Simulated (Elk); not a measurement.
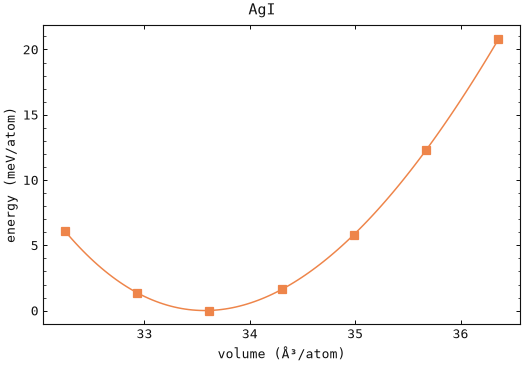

The figure shows the energy against volume for AgI, space group P6_3mc (No. 186).

Cell as given: a = 4.590 Å, b = 4.590 Å, c = 7.520 Å, α = 90.00°, β = 90.00°, γ = 120.00°; 4 atoms.

Method: all-electron LAPW DFT, no spin polarisation; energies at scaled volumes of the given cell, shape and fractions fixed, counted from the fit's minimum, third-order Birch-Murnaghan fit (Elk 11.2.3 (patched build)). Level: PBEsol.

```
         setting             value
          k mesh             7×7×4
     occupations       Fermi–Dirac
  smearing width           0.05 eV
      potentials  APW+lo converged
program settings         rgkmax 10
```

### What equilibrium volume and bulk modulus follow from the curve?

A third-order Birch–Murnaghan fit gives V0 = 33.57 Å³/atom, B0 = 34.1 GPa and B′ = 5.4.

Caveats: shape and atomic fractions are frozen while scaling, which makes layered, chain and framework solids too stiff.

The PBEsol equation of state behind this (4 atoms in its input) took 49 min on 8 threads of Arm Neoverse V1. Command: `OMP_NUM_THREADS=8 elk`. The host was shared with other jobs, which can slow a run.
